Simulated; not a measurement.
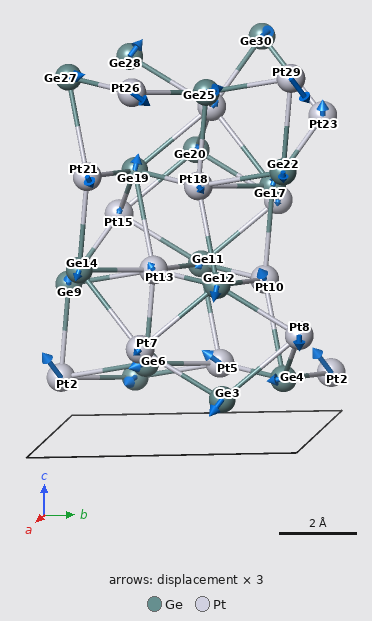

This is a relaxation of a slab of composition Ge8Pt7 (cut from the Pnma phase). The starting structure is drawn; blue arrows show the displacements, magnified 3 times.

Style: ball-and-stick. Shown: the cell of the calculation, outlined in the plane, without the vacuum, slightly off an axis.

Case: (1 1 1) slab, atoms relaxed. The slab is the (1 1 1) face of GePt.

These are results of DFT PBEsol, scalar-relativistic, plane waves, PAW, not measurements.

Input
```yaml
crystal:
  lattice:
    - [6.8298594526, 0.0, 0.0]
    - [-2.0047976875, 6.8404007024, 0.0]
    - [0.0, 0.0, 24.1589794261]
  atoms:
    - { symbol: Ge, position: [0.0123417358, 0.2369117363, 0.3104435774] }
    - { symbol: Pt, position: [0.2197302358, 0.9967468264, 0.3211741934] }
    - { symbol: Ge, position: [0.9123677587, 0.7099704971, 0.3253861364] }
    - { symbol: Ge, position: [0.5533341626, 0.8765629916, 0.3306292559] }
    - { symbol: Pt, position: [0.2459716856, 0.5897866623, 0.3348411988] }
    - { symbol: Ge, position: [0.4533601855, 0.3496217524, 0.3455718148] }
    - { symbol: Pt, position: [0.8349949694, 0.3930673977, 0.3786784518] }
    - { symbol: Pt, position: [0.8635579125, 0.9867328354, 0.3919984764] }
    - { symbol: Ge, position: [0.2451926964, 0.0301784807, 0.4251051133] }
    - { symbol: Pt, position: [0.4525811964, 0.7900135708, 0.4358357293] }
    - { symbol: Ge, position: [0.1452187194, 0.5032372415, 0.4400476723] }
    - { symbol: Ge, position: [0.7861851232, 0.669829736, 0.4452907918] }
    - { symbol: Pt, position: [0.4788226462, 0.3830534067, 0.4495027347] }
    - { symbol: Ge, position: [0.6862111462, 0.1428884968, 0.4602333508] }
    - { symbol: Pt, position: [0.0678459301, 0.1863341421, 0.4933399877] }
    - { symbol: Pt, position: [0.0964088732, 0.7799995798, 0.5066600123] }
    - { symbol: Ge, position: [0.4780436571, 0.823445225, 0.5397666492] }
    - { symbol: Pt, position: [0.6854321571, 0.5832803152, 0.5504972653] }
    - { symbol: Ge, position: [0.3780696801, 0.2965039859, 0.5547092082] }
    - { symbol: Ge, position: [0.0190360839, 0.4630964804, 0.5599523277] }
    - { symbol: Pt, position: [0.7116736069, 0.1763201511, 0.5641642707] }
    - { symbol: Ge, position: [0.9190621069, 0.9361552412, 0.5748948867] }
    - { symbol: Pt, position: [0.3006968908, 0.9796008864, 0.6080015236] }
    - { symbol: Pt, position: [0.3292598339, 0.5732663242, 0.6213215482] }
    - { symbol: Ge, position: [0.7108946178, 0.6167119694, 0.6544281852] }
    - { symbol: Pt, position: [0.9182831177, 0.3765470595, 0.6651588012] }
    - { symbol: Ge, position: [0.6109206407, 0.0897707302, 0.6693707441] }
    - { symbol: Ge, position: [0.2518870446, 0.2563632247, 0.6746138636] }
    - { symbol: Pt, position: [0.9445245675, 0.9695868954, 0.6788258066] }
    - { symbol: Ge, position: [0.1519130675, 0.7294219856, 0.6895564226] }
basis:
  ecutwfc: 420
kpoints:
  mp_grid: { grid: [6, 5, 1] }
hamiltonian:
  xc: pbesol
scf:
  occupations: { method: gaussian, width: 0.1 }
output:
  forces: true
  eigenvalues: true
relax:
  adjacent_minimum: "off"
  f_tol: 0.02
  max_steps: 60
efield:
  axis: 3
  dipole_correction: true
  ramp_width: 0.04
```

Command:
```bash
dft run input.yaml --threads 4 --pin off --max-ram 10240MiB --backend cpu --events-out ev --progress --plain --runs-dir out
```

What did the optimiser do to the structure, and how much energy did it gain?

Answer. The largest moves relative to the layer's centre, 0.33 Å, are those of Pt2 and Pt29. Pt2 goes at 42° to the normal (+c side). Largest moves by element: Pt 0.33 Å, Ge 0.22 Å. The cell stays as it was. Among the contacts that change: Ge27–Pt29 2.660 → 2.476 Å, Ge20–Pt26 2.660 → 2.491 Å, Ge22–Pt23 2.660 → 2.820 Å, Ge6–Pt7 2.660 → 2.535 Å. Bond angles that change, for instance: Ge22–Pt29–Ge27 84.4° → 94.5°, Ge22–Pt29–Ge28 93.3° → 103.0°, Ge1–Pt8–Ge4 84.4° → 93.4°. After 4 accepted moves (5 points after the start) the energy has fallen by 0.962 eV per cell of the calculation. Largest force component: 1.1 eV/Å at the start, 0.01 eV/Å at the end. The line search rejected the trial step at point 3 of the run, counted from 0.

Run time: the PBEsol relaxation behind this (30 atoms in its input) took 20 min (wall time) on 4 threads of Intel Xeon Platinum 8259CL (Skylake/Cascade Lake), with a peak memory of 7.3 GiB. The host was shared with other jobs. The program was a development build.
